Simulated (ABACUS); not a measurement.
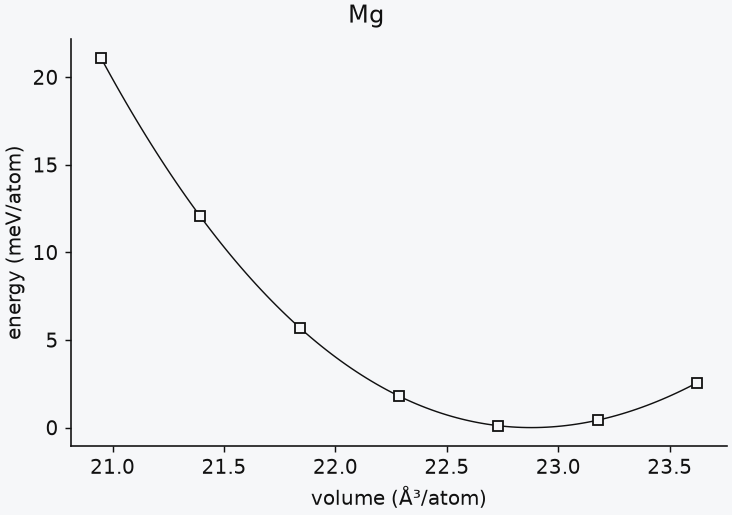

The figure shows the energy against volume for Mg, space group Im-3m (No. 229).

The given structure:
```yaml
crystal:
  lattice:
    - [-1.77276, 1.77276, 1.77276]
    - [1.77276, -1.77276, 1.77276]
    - [1.77276, 1.77276, -1.77276]
  atoms:
    - { symbol: Mg, position: [0.00000, 0.00000, 0.00000] }
```

How it was computed, with ABACUS 3.10.1: DFT in plane waves or numerical atomic orbitals with pseudopotentials, no spin polarisation; energies at scaled volumes of the given cell, shape and fractions fixed, counted from the fit's minimum, third-order Birch-Murnaghan fit. Level: PBE.

```tsv
setting	value
k mesh	11×11×11
occupations	Fermi–Dirac
smearing width	0.05 eV
potentials	PseudoDojo NC SR 0.4.1 PBE standard
wave cutoff	1143 eV
density cutoff	4572 eV
program settings	basis pw
```

From this curve and the settings, what does the calculation give for the pressure at the same points?

The pressure falls from 3.76 GPa at volume 20.95 Å³/atom to −1.07 GPa at 23.62 Å³/atom, and changes sign near 22.88 Å³/atom.

```tsv
volume (Å³/atom)	pressure (GPa)
20.95	3.76
21.39	2.74
21.84	1.82
22.29	0.99
22.73	0.23
23.18	-0.45
23.62	-1.07
```

Time and hardware: 8 timed runs behind this (PBE equation of state) took 4 to 38 s of wall time each (median 5.5 s), on 4 MPI ranks of Intel Xeon Platinum 8488C (Sapphire Rapids). Launch command: `OMP_NUM_THREADS=1 mpirun -np 4 abacus > log`. The hosts were shared with other jobs, which can slow a run.
